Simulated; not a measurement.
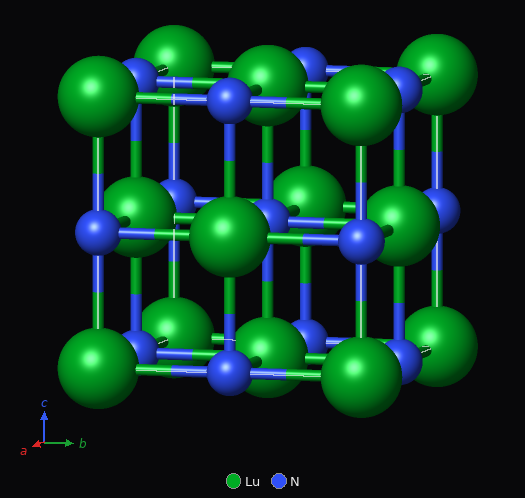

A ball-and-stick picture of a crystal structure, seen slightly off an axis. The edges of the conventional unit cell are marked.

Sticks mark Lu–N up to 2.98 Å (cut-off distances).

Q: Find the formula by counting the atoms in the cell.

A: LuN. The cell holds 4 Lu, 4 N, counting shared atoms by their share.

Q: State the space group and its number.

A: Fm-3m (No. 225), with Lu on 4a and N on 4b.

Q: Which prototype does it follow?

A: Rock salt (NaCl type).

Q: Which atoms are bonded to N?

A: Six Lu in an octahedral arrangement.

Q: What is the topology of the bonding, in broad terms?

A: The bonds build a three-dimensional framework.

The model was built from a structure listed in the Materials Project. Earlier steps of the study may have refined or changed the cell and positions. It was the input of a calculation with the program.

The PBE band structure behind this (2 atoms in its input) took 1.2 s (wall time) on 2 threads of AMD EPYC 7R13 (Zen 3), with a peak memory of 0.44 GiB. The host was shared with other jobs. The program was a development build.
